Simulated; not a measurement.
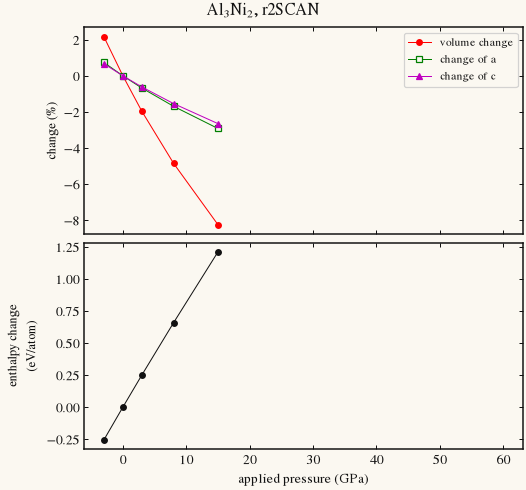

The figure shows the volume change, change of a, change of c and enthalpy change against applied pressure for Al₃Ni₂, space group P-3m1 (No. 164).

Cell as given: a = 4.007 Å, b = 4.007 Å, c = 4.862 Å, α = 90.00°, β = 90.00°, γ = 120.00°; 5 atoms.

Method: volume, enthalpy and cell of a crystal along a series of hydrostatic pressures at zero temperature, keeping its symmetry; changes are against the given cell; the k mesh follows the cell and the gap; plane waves with PAW datasets, Γ-centred k mesh; energies extrapolated to zero smearing. Level: r2SCAN, no spin polarisation.

- wave cutoff: 500 eV
- occupations: Gaussian
- k mesh at zero pressure: 12×12×8
- smearing width at zero pressure: 0.1 eV

The change of b equals the change of a.

The points at applied pressure 30 GPa and 60 GPa are left out of the plot. What values does the calculation give there?

```
applied pressure (GPa)  volume change (%)  change of a (%)  change of c (%)  enthalpy change (eV/atom)
                    30             -13.96            -5.04            -4.59                       2.33
                    60             -21.82            -8.12            -7.39                       4.40
```

Limits of the calculation: no spin polarisation, a magnetic state may lie lower.

Cost: 7 timed runs behind this (inputs of 5 atoms) took 80 s to 2.6 min of wall time each (median 99 s), on one thread of Arm Neoverse V1 or virtual AMD Turin (Zen 5). For example: r2SCAN cell relaxation, 2.6 min. Launch command: `dft run input.yaml --threads 1 --pin off --max-ram 2560MiB --backend cpu --events-out ev --progress --plain --runs-dir out`. The hosts were shared with other jobs. The program was a development build.
